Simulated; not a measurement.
Mn₃ZnN

The calculation's input:

```
crystal:
  lattice:
    - [3.902, 0.0, 0.0]
    - [0.0, 3.902, 0.0]
    - [0.0, 0.0, 3.902]
  atoms:
    - { symbol: Zn, position: [-0.003194, 0.003158, 0.013095] }
    - { symbol: Mn, position: [0.491738, 0.501927, 0.00227], spin: 4.0 }
    - { symbol: Mn, position: [0.50519, -0.003261, 0.504505], spin: 4.0 }
    - { symbol: Mn, position: [0.007003, 0.500629, 0.493527], spin: 4.0 }
    - { symbol: "N", position: [0.500573, 0.500573, 0.503677] }
hamiltonian:
  xc: pbe
  pseudopotentials: { kind: paw }
magnetization:
  spin_polarized: true
kpoints:
  mp_grid: { grid: [7, 7, 7] }
scf:
  occupations: { method: fermi_dirac, width: 0.05 }
output:
  forces: true
  stress: true
  eigenvalues: true
  write_density: true
  write_potential: true
  elf: true
  volumetric_format: npy
```

Command:

```sh
dft run input.yaml --threads 2 --pin off --max-ram 5120MiB --backend cpu --events-out ev --progress --plain --runs-dir out
```

Below, planes, directions and counts refer to the conventional cell (a = 3.90 Å, b = 3.90 Å, c = 3.90 Å, α = 90.00°, β = 90.00°, γ = 90.00°).

Space group P1; changed on purpose from its base cell (atoms moved at random by about 0.05 A); not relaxed (largest force 0.6 eV/Å); computed pressure about −5 GPa in this cell; the SCF solution may not be the lowest one; the program warned that another magnetic order may lie lower; spin-polarised.

All numbers below come from an electronic-structure code, Kohn-Sham DFT of a periodic cell, PBE, built-in PAW.

**Predict the valence pseudo-density, electron localisation function and spin density between the atoms.**

Mn–N (1.94 Å): ρ is about 0.74 e/Å³ halfway; the ELF peaks at about 0.80 in the valence shell of N, 0.6 Å from its nucleus, and is about 0.25 at the midpoint (no localised pair shows between them).
Mn–N (1.97 Å): ρ at the midpoint is about 0.68 e/Å³; the ELF peaks at about 0.80 in the valence shell of N, 0.6 Å from its nucleus, and is about 0.25 at the midpoint: no localised pair shows between them.
Mn–Zn (2.76 Å): ρ at the midpoint is about 0.22 e/Å³; the ELF is about 0.30 at the midpoint (no localised pair shows between them).
The spin density sits on Mn: +2.3 μB (×3) in one cell of 5 atoms, with smaller moments on Zn (up to −0.09 μB) and N (up to −0.09 μB): parallel moments (a ferromagnetic arrangement) in this solution. The cell of the calculation (5 atoms) carries 7.7 μB of net spin moment.

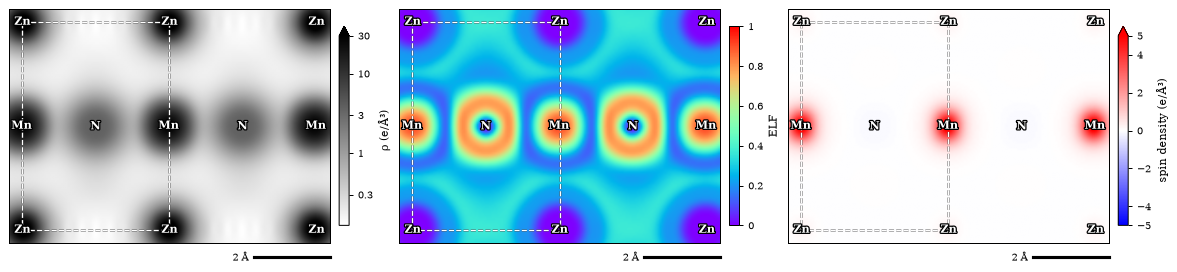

Computed valence pseudo-density, electron localisation function and spin density on the (101̄) plane of the conventional cell, in this order. 

The PBE single point behind this (5 atoms in its input) took 76 s (wall time) on 2 threads of Intel Xeon 6975P-C (Granite Rapids), with a peak memory of 0.97 GiB. The host was shared, so the time is rough. The program was a development build.
